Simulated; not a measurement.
LaB2Rh2C

The calculation's input:

```
crystal:
  lattice:
    - [-1.95872279, 1.95872279, 5.19708678]
    - [1.95872279, -1.95872279, 5.19708678]
    - [1.95872279, 1.95872279, -5.19708678]
  atoms:
    - { symbol: B, position: [0.355029, 0.355029, 0.0] }
    - { symbol: B, position: [0.644971, 0.644971, 0.0] }
    - { symbol: C, position: [0.5, 0.5, 0.0] }
    - { symbol: La, position: [0.0, 0.0, 0.0] }
    - { symbol: Rh, position: [0.25, 0.75, 0.5] }
    - { symbol: Rh, position: [0.75, 0.25, 0.5] }
basis:
  ecutwfc: 420
kpoints:
  mp_grid: { grid: [12, 12, 12] }
hamiltonian:
  xc: pbe
scf:
  occupations: { method: gaussian, width: 0.05 }
output:
  forces: true
  stress: true
  eigenvalues: true
  write_density: true
  write_potential: true
  elf: true
  volumetric_format: npy
relax:
  adjacent_minimum: "off"
  f_tol: 0.005
  max_steps: 80
  cell: { stress_tol: 0.05 }
```

Run with:

```sh
dft run input.yaml --threads 8 --pin off --max-ram 14336MiB --backend cpu --events-out ev --progress --plain --runs-dir out
```

Below, planes, directions and counts refer to the conventional cell (a = 3.90 Å, b = 3.90 Å, c = 10.34 Å, α = 90.00°, β = 90.00°, γ = 90.00°).

The fields are those of the run's last geometry, not of the input's.

Space group I4/mmm; a cell that goes back to a database of computed crystals (as listed there, or changed since), not necessarily the ambient phase; computed without spin polarisation.

All numbers below come from DFT PBE, scalar-relativistic, plane waves, PAW.

In a PAW calculation such maps are meaningful between the atoms, not at the nuclei.

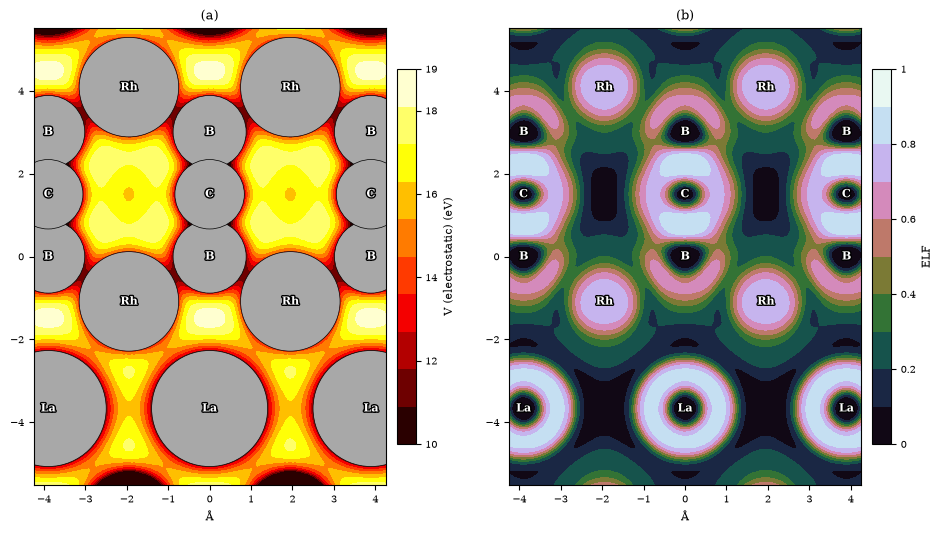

Figure 1. (a) electrostatic potential (local pseudopotential plus Hartree) felt by an electron; (b) ELF on the (010) plane of the conventional cell. Grey discs cover the atomic cores in the potential map.

### What does the map show?

Atoms in the plane: B, C, La and Rh.
B–C (1.50 Å): the ELF peaks at about 0.90 between the atoms.
B–Rh (2.23 Å): the ELF peaks at about 0.70 in the valence shell of B, 0.7 Å from its nucleus, and is about 0.35 at the midpoint.
The features right at La and Rh lie inside the PAW spheres, where the map follows smoothed inner orbitals and isn't to be read closely.
Outside the cores the potential energy rises away from the atoms and is highest about 1.5 Å from the nearest atoms; its zero is arbitrary.

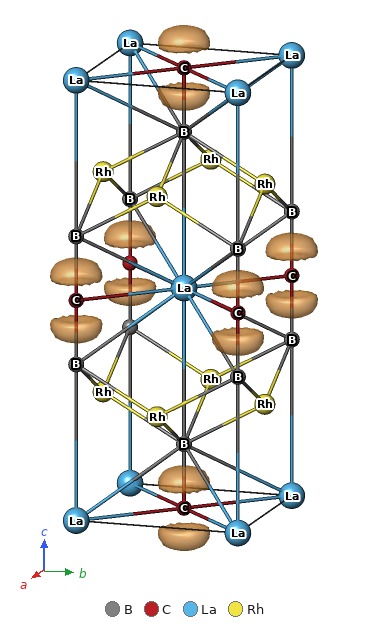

Figure 2. Isosurface of the ELF at 0.8 (orange), seen slightly off an axis. Only the valence region is drawn (cores and ρ < 0.01 e/Å³ removed). Sticks mark near contacts.

### Identify the bonds, lone pairs and shells in this picture.

The ELF exceeds this value in four regions between bonded B–C atoms, counted in one cell of 12 atoms. Any copies at cell faces, edges or corners count once.

### Does the calculation make it a metal, or give it a gap?

It is gapless in this calculation (a metal or semimetal).

The PBE cell relaxation behind this (6 atoms in its input) took 26 s (wall time) on 8 threads of Arm Neoverse V2, with a peak memory of 0.79 GiB. The host was shared with other jobs. The program was a development build.
